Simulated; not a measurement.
Take the following structure.

```cif
data_structure
_symmetry_space_group_name_H-M 'P 1'
_symmetry_Int_Tables_number 1
_cell_length_a 6.5634
_cell_length_b 8.8060
_cell_length_c 6.8958
_cell_angle_alpha 90.000
_cell_angle_beta 113.192
_cell_angle_gamma 90.000
_cell_volume 366.35
loop_
_atom_site_label
_atom_site_type_symbol
_atom_site_fract_x
_atom_site_fract_y
_atom_site_fract_z
_atom_site_occupancy
Ca1 Ca 0.50000 0.82902 0.75000 1
Ca2 Ca 0.50000 0.17098 0.25000 1
Ge1 Ge 0.50000 0.81509 0.25000 1
Ge2 Ge 0.50000 0.18491 0.75000 1
Ge3 Ge 0.00000 0.00000 0.00000 1
Ge4 Ge 0.00000 0.00000 0.50000 1
O1 O 0.39489 0.29803 0.89876 1
O2 O 0.60511 0.29803 0.60124 1
O3 O 0.60511 0.70197 0.10124 1
O4 O 0.39489 0.70197 0.39876 1
O5 O 0.30656 0.94020 0.07342 1
O6 O 0.69344 0.94020 0.42658 1
O7 O 0.50000 0.56866 0.75000 1
O8 O 0.50000 0.43134 0.25000 1
O9 O 0.30656 0.05980 0.57342 1
O10 O 0.69344 0.05980 0.92658 1
Ca3 Ca 0.00000 0.32902 0.75000 1
Ca4 Ca 0.00000 0.67098 0.25000 1
Ge5 Ge 0.00000 0.31509 0.25000 1
Ge6 Ge 0.00000 0.68491 0.75000 1
Ge7 Ge 0.50000 0.50000 0.00000 1
Ge8 Ge 0.50000 0.50000 0.50000 1
O11 O 0.89489 0.79803 0.89876 1
O12 O 0.10511 0.79803 0.60124 1
O13 O 0.10511 0.20197 0.10124 1
O14 O 0.89489 0.20197 0.39876 1
O15 O 0.80656 0.44020 0.07342 1
O16 O 0.19344 0.44020 0.42658 1
O17 O 0.00000 0.06866 0.75000 1
O18 O 0.00000 0.93134 0.25000 1
O19 O 0.80656 0.55980 0.57342 1
O20 O 0.19344 0.55980 0.92658 1
```

> Work out the structure from the coordinates.

Formula: CaGe2O5. The space group is C2/c (No. 15); the lattice is base-centred monoclinic. It has 32 atoms to the cell (4 Ca, 8 Ge, 20 O). The neighbours of Ca are seven O at 2.29 to 2.51 Å. Ge takes two kinds of site: 4e with four O in a distorted tetrahedral arrangement at 1.75 Å; 4a with six O in a distorted octahedral arrangement at 1.83 to 1.94 Å. O takes three kinds of site: 8f with two Ca and two Ge in a distorted tetrahedral arrangement (2.40 to 2.51 Å to Ca, 1.75 to 1.94 Å to Ge); 8f with two Ge and one Ca (1.76 to 1.94 Å to Ge, 2.45 Å to Ca); 4e with two Ge and one Ca (1.83 Å to Ge, 2.29 Å to Ca). The bonds build a three-dimensional framework.

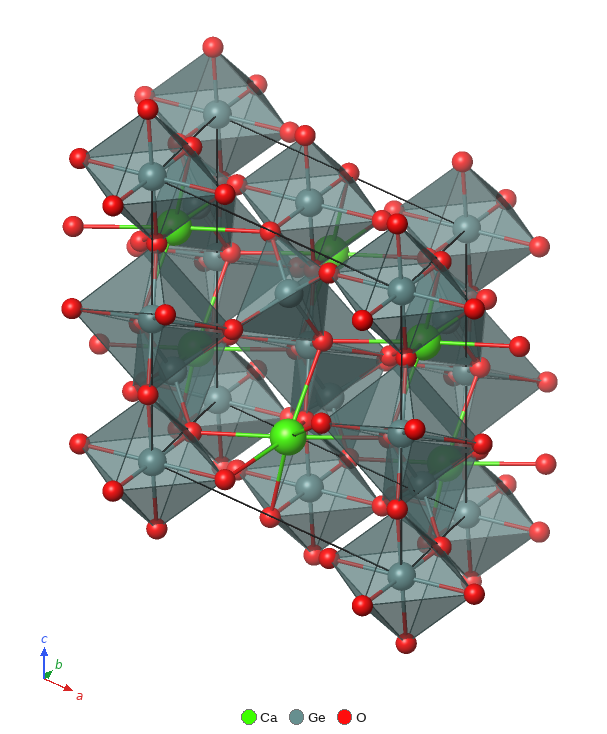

This polyhedral model is shown slightly off an axis. The conventional unit cell is outlined; an atom on or near a face, edge or corner is repeated at each equivalent position. Some atoms of the next cells are drawn as well.

Origin of the cell: a structure listed in the Materials Project. Earlier steps of the study may have refined or changed the cell and positions. The program was used for an electronic-structure calculation on it.

At this level of theory the cell isn't at rest (compressed, at 6 GPa), so its distances can differ from those at equilibrium, the more so the softer the solid.

Run time: the run behind this (16 atoms in its input) took 12 s of wall time on one thread of AMD EPYC 9R45 (Zen 5), with a peak memory of 0.73 GiB. Command: `dft run input.yaml --threads 1 --pin off --max-ram 3072MiB --backend cpu --events-out ev --progress --plain --runs-dir out`. The host was shared, and the program was a development build.
